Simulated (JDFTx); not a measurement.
## TiSi: geometry relaxation (part 2 of 2)

The same run, continued: TiSi (2 atoms in the cell); Kohn-Sham DFT of a periodic cell, TPSS, SG15-PBE-1.2, no spin polarisation (JDFTx 1.7.0 (patched build)); cutoff 1088.45 eV, 3×3×2 k-mesh, fermi-dirac of 0.05 eV. The structure derives from a Materials Project entry. The settings are looser than a standard set-up, so the numbers are not reference values.

Geometry of the input (Å; fractional positions):
```
1.8162  -2.1176  0.0000
1.8162  2.1176  0.0000
0.0000  0.0000  3.8039
Ti 0.5000  0.5000  0.0000
Si 0.0000  0.0000  0.5000
```

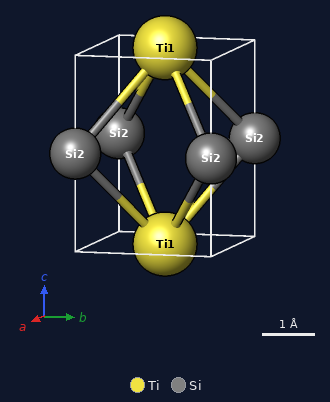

The geometry at step 3 of the log (ball-and-stick view of the cell of the calculation, seen slightly off an axis; atoms are numbered from 1 in the order of the input).

Log, continued:
```
-------- Electronic minimization -----------
Will mix electronic and kinetic density at each iteration.
	FillingsUpdate:  mu: +0.502053126  nElectrons: 16.000000
	FillingsUpdate:  mu: +0.544620503  nElectrons: 16.000000
SCF: Cycle:  0   F: -61.655374780183571   dF: -6.979e-02   |Residual|: 5.590e-01   |deigs|: 7.341e-03
	FillingsUpdate:  mu: +0.524634336  nElectrons: 16.000000
SCF: Cycle:  1   F: -61.662914474256290   dF: -7.540e-03   |Residual|: 1.850e-01   |deigs|: 2.221e-02
	FillingsUpdate:  mu: +0.521777271  nElectrons: 16.000000
SCF: Cycle:  2   F: -61.664190918225394   dF: -1.276e-03   |Residual|: 5.501e-02   |deigs|: 3.346e-03
	FillingsUpdate:  mu: +0.520297310  nElectrons: 16.000000
SCF: Cycle:  3   F: -61.664254424956404   dF: -6.351e-05   |Residual|: 1.563e-02   |deigs|: 1.365e-03
	FillingsUpdate:  mu: +0.521146607  nElectrons: 16.000000
SCF: Cycle:  4   F: -61.664240731223011   dF: +1.369e-05   |Residual|: 1.825e-02   |deigs|: 1.175e-03
	FillingsUpdate:  mu: +0.520417733  nElectrons: 16.000000
SCF: Cycle:  5   F: -61.664257923150565   dF: -1.719e-05   |Residual|: 2.628e-03   |deigs|: 8.997e-04
	FillingsUpdate:  mu: +0.520510849  nElectrons: 16.000000
SCF: Cycle:  6   F: -61.664258333117999   dF: -4.100e-07   |Residual|: 1.514e-03   |deigs|: 9.621e-05
	FillingsUpdate:  mu: +0.520521916  nElectrons: 16.000000
SCF: Cycle:  7   F: -61.664258504057720   dF: -1.709e-07   |Residual|: 6.816e-04   |deigs|: 2.344e-05
	FillingsUpdate:  mu: +0.520513180  nElectrons: 16.000000
SCF: Cycle:  8   F: -61.664258539492579   dF: -3.543e-08   |Residual|: 1.553e-04   |deigs|: 1.337e-05
	FillingsUpdate:  mu: +0.520509084  nElectrons: 16.000000
SCF: Cycle:  9   F: -61.664258542857205   dF: -3.365e-09   |Residual|: 1.088e-04   |deigs|: 7.124e-06
	FillingsUpdate:  mu: +0.520515378  nElectrons: 16.000000
SCF: Cycle: 10   F: -61.664258545330931   dF: -2.474e-09   |Residual|: 5.746e-05   |deigs|: 7.263e-06
	FillingsUpdate:  mu: +0.520512738  nElectrons: 16.000000
SCF: Cycle: 11   F: -61.664258546240120   dF: -9.092e-10   |Residual|: 1.915e-05   |deigs|: 3.591e-06
	FillingsUpdate:  mu: +0.520513195  nElectrons: 16.000000
SCF: Cycle: 12   F: -61.664258546389981   dF: -1.499e-10   |Residual|: 1.299e-05   |deigs|: 6.142e-07
SCF: Converged (|Delta E|<1.000000e-09 for 2 iters).

Setting wave functions to eigenvectors of Hamiltonian
# Lattice vectors:
R =
[      3.44253      3.44253            0  ]
[     -3.76518      3.76518            0  ]
[            0            0      7.27603  ]
unit cell volume = 188.62

# Strain tensor in Cartesian coordinates:
[   0.00304487            0            0  ]
[            0   -0.0591122            0  ]
[            0            0    0.0121911  ]

# Stress tensor in Cartesian coordinates [Eh/a0^3]:
[ -4.29104e-05            0            0  ]
[            0  -1.3808e-05            0  ]
[            0            0 -1.64406e-05  ]

# Ionic positions in cartesian coordinates:
ion Ti   3.442529252948228   0.000000000000000   0.000000000000000 1
ion Si   0.000000000000000   0.000000000000000   3.638013917594380 1

# Forces in Cartesian coordinates:
force Ti   0.000000000000000   0.000000000000000   0.000000000000000 1
force Si   0.000000000000000   0.000000000000000   0.000000000000000 1

# Energy components:
   Eewald =      -45.5635932428799038
       EH =       14.3105479677522993
     Eloc =      -40.9265810142214690
      Enl =       -4.6667323085945540
      Exc =       -8.4532163662143454
       KE =       23.6356934544052919
-------------------------------------
     Etot =      -61.6638815097526916
       TS =        0.0003770366372906
-------------------------------------
        F =      -61.6642585463899806

LatticeMinimize: Iter:   2  F: -61.664258546389981  |grad|_K:  1.554e-03  alpha:  1.000e+00  linmin:  1.679e-01

-------- Electronic minimization -----------
Will mix electronic and kinetic density at each iteration.
	FillingsUpdate:  mu: +0.520513195  nElectrons: 16.000000
	FillingsUpdate:  mu: +0.514007933  nElectrons: 16.000000
SCF: Cycle:  0   F: -61.663614962282487   dF: +4.828e-05   |Residual|: 1.069e-01   |deigs|: 5.891e-05
	FillingsUpdate:  mu: +0.517338780  nElectrons: 16.000000
SCF: Cycle:  1   F: -61.664132340853456   dF: -5.174e-04   |Residual|: 1.946e-02   |deigs|: 5.971e-03
	FillingsUpdate:  mu: +0.516118306  nElectrons: 16.000000
[... 7 further cycles ...]
SCF: Cycle:  9   F: -61.664271582419971   dF: -4.498e-10   |Residual|: 1.669e-05   |deigs|: 7.692e-07
	FillingsUpdate:  mu: +0.516326396  nElectrons: 16.000000
SCF: Cycle: 10   F: -61.664271582508242   dF: -8.827e-11   |Residual|: 1.137e-05   |deigs|: 4.399e-07
SCF: Converged (|Delta E|<1.000000e-09 for 2 iters).

Setting wave functions to eigenvectors of Hamiltonian
# Lattice vectors:
R =
[      3.45769      3.45769            0  ]
[     -3.77029      3.77029            0  ]
[            0            0      7.28839  ]
unit cell volume = 190.03

# Strain tensor in Cartesian coordinates:
[   0.00746286            0            0  ]
[            0    -0.057835            0  ]
[            0            0    0.0139104  ]

# Stress tensor in Cartesian coordinates [Eh/a0^3]:
[  8.87454e-06            0            0  ]
[            0  1.36678e-05            0  ]
[            0            0  2.23359e-05  ]

# Ionic positions in cartesian coordinates:
ion Ti   3.457692144022885   0.000000000000000   0.000000000000000 1
ion Si   0.000000000000000   0.000000000000000   3.644193427044908 1

# Forces in Cartesian coordinates:
force Ti   0.000000000000000   0.000000000000000   0.000000000000000 1
force Si   0.000000000000000   0.000000000000000   0.000000000000000 1

# Energy components:
   Eewald =      -45.4553094294838544
       EH =       14.3478204478031923
     Eloc =      -41.0616152382271551
      Enl =       -4.6677495614754436
      Exc =       -8.4473196898866991
       KE =       23.6202879160999331
-------------------------------------
     Etot =      -61.6638855551700189
       TS =        0.0003860273382255
-------------------------------------
        F =      -61.6642715825082419

LatticeMinimize: Iter:   3  F: -61.664271582508242  |grad|_K:  9.023e-04  alpha:  1.000e+00  linmin:  7.038e-01

-------- Electronic minimization -----------
Will mix electronic and kinetic density at each iteration.
	FillingsUpdate:  mu: +0.516326396  nElectrons: 16.000000
	FillingsUpdate:  mu: +0.519092183  nElectrons: 16.000000
SCF: Cycle:  0   F: -61.664191174570931   dF: +2.549e-06   |Residual|: 4.077e-02   |deigs|: 8.237e-06
	FillingsUpdate:  mu: +0.517798225  nElectrons: 16.000000
SCF: Cycle:  1   F: -61.664260902242717   dF: -6.973e-05   |Residual|: 6.983e-03   |deigs|: 2.196e-03
	FillingsUpdate:  mu: +0.518138884  nElectrons: 16.000000
[... 5 further cycles ...]
SCF: Cycle:  7   F: -61.664276448940512   dF: -7.726e-10   |Residual|: 3.471e-05   |deigs|: 1.923e-06
	FillingsUpdate:  mu: +0.518023622  nElectrons: 16.000000
SCF: Cycle:  8   F: -61.664276449201829   dF: -2.613e-10   |Residual|: 1.178e-05   |deigs|: 7.619e-07
SCF: Converged (|Delta E|<1.000000e-09 for 2 iters).

Setting wave functions to eigenvectors of Hamiltonian
# Lattice vectors:
R =
[      3.45575      3.45575            0  ]
[     -3.76695      3.76695            0  ]
[            0            0      7.27758  ]
unit cell volume = 189.474

# Strain tensor in Cartesian coordinates:
[   0.00689757            0            0  ]
[            0   -0.0586706            0  ]
[            0            0    0.0124074  ]

# Stress tensor in Cartesian coordinates [Eh/a0^3]:
[ -4.31904e-06            0            0  ]
[            0  4.02894e-06            0  ]
[            0            0 -7.01778e-09  ]

# Ionic positions in cartesian coordinates:
ion Ti   3.455752021668527   0.000000000000000   0.000000000000000 1
ion Si   0.000000000000000   0.000000000000000   3.638791423549234 1

# Forces in Cartesian coordinates:
force Ti   0.000000000000000   0.000000000000000   0.000000000000000 1
force Si   0.000000000000000   0.000000000000000   0.000000000000000 1

# Energy components:
   Eewald =      -45.5029466655100805
       EH =       14.3290527688107030
     Eloc =      -40.9994673522412256
      Enl =       -4.6675776478334861
      Exc =       -8.4496890617985194
       KE =       23.6267424322106336
-------------------------------------
     Etot =      -61.6638855263619803
       TS =        0.0003909228398496
-------------------------------------
        F =      -61.6642764492018287

LatticeMinimize: Iter:   4  F: -61.664276449201829  |grad|_K:  1.922e-04  alpha:  1.000e+00  linmin: -1.062e-01

-------- Electronic minimization -----------
Will mix electronic and kinetic density at each iteration.
	FillingsUpdate:  mu: +0.518023622  nElectrons: 16.000000
	FillingsUpdate:  mu: +0.518065807  nElectrons: 16.000000
SCF: Cycle:  0   F: -61.664276465066685   dF: -3.677e-06   |Residual|: 1.898e-03   |deigs|: 3.598e-07
	FillingsUpdate:  mu: +0.518061457  nElectrons: 16.000000
SCF: Cycle:  1   F: -61.664276773355553   dF: -3.083e-07   |Residual|: 9.922e-04   |deigs|: 4.889e-05
	FillingsUpdate:  mu: +0.518033637  nElectrons: 16.000000
[... 3 further cycles ...]
SCF: Cycle:  5   F: -61.664276817996821   dF: -5.050e-10   |Residual|: 7.385e-06   |deigs|: 7.847e-07
	FillingsUpdate:  mu: +0.518036300  nElectrons: 16.000000
SCF: Cycle:  6   F: -61.664276818065296   dF: -6.848e-11   |Residual|: 4.030e-06   |deigs|: 1.040e-07
SCF: Converged (|Delta E|<1.000000e-09 for 2 iters).

Setting wave functions to eigenvectors of Hamiltonian
# Lattice vectors:
R =
[       3.4567       3.4567            0  ]
[     -3.76598      3.76598            0  ]
[            0            0      7.27756  ]
unit cell volume = 189.477

# Strain tensor in Cartesian coordinates:
[   0.00717436            0            0  ]
[            0   -0.0589112            0  ]
[            0            0    0.0124043  ]

# Stress tensor in Cartesian coordinates [Eh/a0^3]:
[ -2.93009e-06            0            0  ]
[            0  3.37873e-06            0  ]
[            0            0  3.23428e-07  ]

# Ionic positions in cartesian coordinates:
ion Ti   3.456701971567483   0.000000000000000   0.000000000000000 1
ion Si   0.000000000000000   0.000000000000000   3.638780116979569 1

# Forces in Cartesian coordinates:
force Ti   0.000000000000000   0.000000000000000   0.000000000000000 1
force Si   0.000000000000000   0.000000000000000   0.000000000000000 1

# Energy components:
   Eewald =      -45.5027029709892687
       EH =       14.3295240458222395
     Eloc =      -41.0001896929493910
      Enl =       -4.6677427977881800
      Exc =       -8.4497054747808313
       KE =       23.6269345120421619
-------------------------------------
     Etot =      -61.6638823786432724
       TS =        0.0003944394220258
-------------------------------------
        F =      -61.6642768180652965

LatticeMinimize: Iter:   5  F: -61.664276818065296  |grad|_K:  1.459e-04  alpha:  1.000e+00  linmin: -9.922e-01

-------- Electronic minimization -----------
Will mix electronic and kinetic density at each iteration.
	FillingsUpdate:  mu: +0.518036300  nElectrons: 16.000000
	FillingsUpdate:  mu: +0.518320795  nElectrons: 16.000000
SCF: Cycle:  0   F: -61.664276448804543   dF: -2.390e-05   |Residual|: 5.336e-03   |deigs|: 2.314e-06
	FillingsUpdate:  mu: +0.518235391  nElectrons: 16.000000
SCF: Cycle:  1   F: -61.664277107119091   dF: -6.583e-07   |Residual|: 2.382e-03   |deigs|: 6.984e-05
	FillingsUpdate:  mu: +0.518191572  nElectrons: 16.000000
[... 4 further cycles ...]
SCF: Cycle:  6   F: -61.664277344532898   dF: -1.988e-10   |Residual|: 1.370e-05   |deigs|: 6.843e-07
	FillingsUpdate:  mu: +0.518185886  nElectrons: 16.000000
SCF: Cycle:  7   F: -61.664277344628140   dF: -9.524e-11   |Residual|: 7.486e-06   |deigs|: 1.986e-07
SCF: Converged (|Delta E|<1.000000e-09 for 2 iters).

Setting wave functions to eigenvectors of Hamiltonian
# Lattice vectors:
R =
[      3.45886      3.45886            0  ]
[      -3.7634       3.7634            0  ]
[            0            0      7.27689  ]
unit cell volume = 189.447

# Strain tensor in Cartesian coordinates:
[   0.00780175            0            0  ]
[            0   -0.0595563            0  ]
[            0            0    0.0123114  ]

# Stress tensor in Cartesian coordinates [Eh/a0^3]:
[ -3.03646e-07            0            0  ]
[            0  1.78469e-06            0  ]
[            0            0  1.04558e-07  ]

# Ionic positions in cartesian coordinates:
ion Ti   3.458855251745862   0.000000000000000   0.000000000000000 1
ion Si   0.000000000000000   0.000000000000000   3.638446461361280 1

# Forces in Cartesian coordinates:
force Ti   0.000000000000000   0.000000000000000   0.000000000000000 1
force Si   0.000000000000000   0.000000000000000   0.000000000000000 1

# Energy components:
   Eewald =      -45.5051770373612428
       EH =       14.3296007419799007
     Eloc =      -40.9980874080436877
      Enl =       -4.6681677851214989
      Exc =       -8.4499081309633954
       KE =       23.6278656693216078
-------------------------------------
     Etot =      -61.6638739501883180
       TS =        0.0004033944398202
-------------------------------------
        F =      -61.6642773446281396

LatticeMinimize: Iter:   6  F: -61.664277344628140  |grad|_K:  5.900e-05  alpha:  1.000e+00  linmin: -8.426e-01
LatticeMinimize: Converged (|Delta F|<1.000000e-06 for 2 iters).

Dumping 'run.eigStats' ...
	eMin: -1.594134 at state 0 ( [ +0.000000 +0.000000 +0.000000 ] spin 0 )
	HOMO: +0.517626 at state 6 ( [ +0.333333 -0.333333 +0.000000 ] spin 0 )
	mu  : +0.518186
	LUMO: +0.529734 at state 1 ( [ +0.000000 +0.000000 +0.500000 ] spin 0 )
	eMax: +0.846349 at state 3 ( [ +0.000000 +0.333333 +0.500000 ] spin 0 )
	HOMO-LUMO gap: +0.012108
	Optical gap  : +0.032283 at state 6 ( [ +0.333333 -0.333333 +0.000000 ] spin 0 )
Done!
```

Trajectory as extended XYZ (Å, eV, eV/Å), 7 frames, from step=0 to step=6:
```
2
Lattice="1.8162 -2.1176 0.0000 1.8162 2.1176 0.0000 0.0000 0.0000 3.8039" Properties=species:S:1:pos:R:3:forces:R:3 step=0 energy=-1677.88098
Ti    1.8162    0.0000    0.0000    0.0000   0.0000   0.0000
Si    0.0000    0.0000    1.9020    0.0000   0.0000   0.0000
2
Lattice="1.8170 -2.0977 0.0000 1.8170 2.0977 0.0000 0.0000 0.0000 3.8112" Properties=species:S:1:pos:R:3:forces:R:3 step=1 energy=-1677.90729
Ti    1.8170    0.0000    0.0000    0.0000   0.0000   0.0000
Si    0.0000    0.0000    1.9056    0.0000   0.0000   0.0000
2
Lattice="1.8217 -1.9924 0.0000 1.8217 1.9924 0.0000 0.0000 0.0000 3.8503" Properties=species:S:1:pos:R:3:forces:R:3 step=2 energy=-1677.96996
Ti    1.8217    0.0000    0.0000    0.0000   0.0000   0.0000
Si    0.0000    0.0000    1.9252    0.0000   0.0000   0.0000
2
Lattice="1.8297 -1.9952 0.0000 1.8297 1.9952 0.0000 0.0000 0.0000 3.8568" Properties=species:S:1:pos:R:3:forces:R:3 step=3 energy=-1677.97031
Ti    1.8297    0.0000    0.0000    0.0000   0.0000   0.0000
Si    0.0000    0.0000    1.9284    0.0000   0.0000   0.0000
2
Lattice="1.8287 -1.9934 0.0000 1.8287 1.9934 0.0000 0.0000 0.0000 3.8511" Properties=species:S:1:pos:R:3:forces:R:3 step=4 energy=-1677.97044
Ti    1.8287    0.0000    0.0000    0.0000   0.0000   0.0000
Si    0.0000    0.0000    1.9256    0.0000   0.0000   0.0000
2
Lattice="1.8292 -1.9929 0.0000 1.8292 1.9929 0.0000 0.0000 0.0000 3.8511" Properties=species:S:1:pos:R:3:forces:R:3 step=5 energy=-1677.97045
Ti    1.8292    0.0000    0.0000    0.0000   0.0000   0.0000
Si    0.0000    0.0000    1.9256    0.0000   0.0000   0.0000
2
Lattice="1.8303 -1.9915 0.0000 1.8303 1.9915 0.0000 0.0000 0.0000 3.8508" Properties=species:S:1:pos:R:3:forces:R:3 step=6 energy=-1677.97047
Ti    1.8303    0.0000    0.0000    0.0000   0.0000   0.0000
Si    0.0000    0.0000    1.9254    0.0000   0.0000   0.0000
```

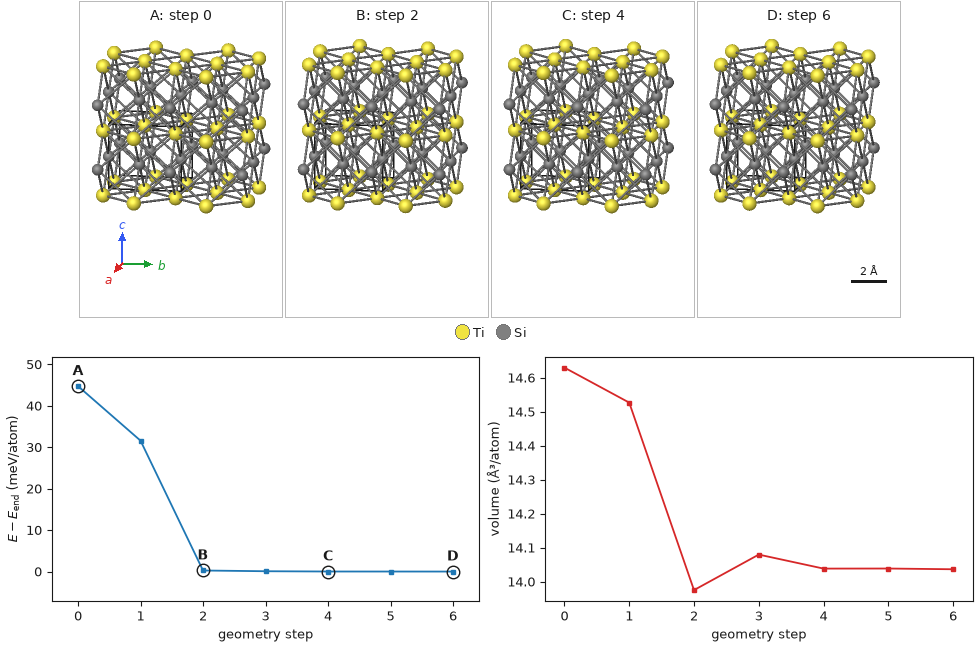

Frames of the relaxation (ball-and-stick view of the cell 2 times as large as that of the calculation, set on its symmetry axes, repeated 2 × 2 × 2, seen slightly off an axis) above the curves, on which the letters mark them (steps are counted from 0).

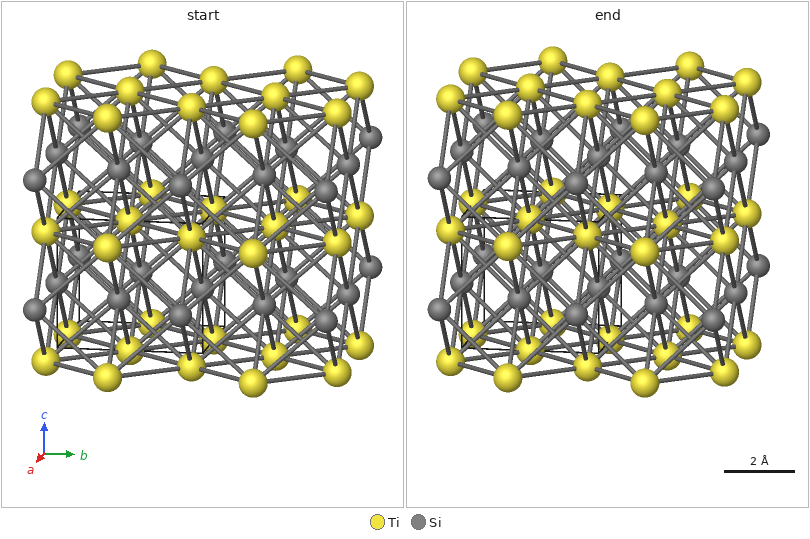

Before (left) and after (right) the relaxation, at one scale (ball-and-stick view of the cell 2 times as large as that of the calculation, set on its symmetry axes, repeated 2 × 2 × 2, seen slightly off an axis). After 6 geometry steps the energy has fallen by 44.7 meV per atom. All forces vanish by symmetry, so only the cell relaxes. The atoms keep their places relative to the cell (all moves are under 0.005 Å). The drawn cell changes as follows: a 3.632 → 3.661 Å (+0.8 %), b 4.235 → 3.983 Å (−6.0 %), c 3.804 → 3.851 Å (+1.2 %); the volume changes by −4.1 %. Among the contacts that change: Ti1–Ti1 2.790 → 2.705 Å, Ti1–Si2 2.846 → 2.770 Å. The space group stays Cmmm (No. 65). (Atoms are counted from 1 in the order of the input.)

The command was `jdftx -c 1 -i TiSi.in -o TiSi.out`.
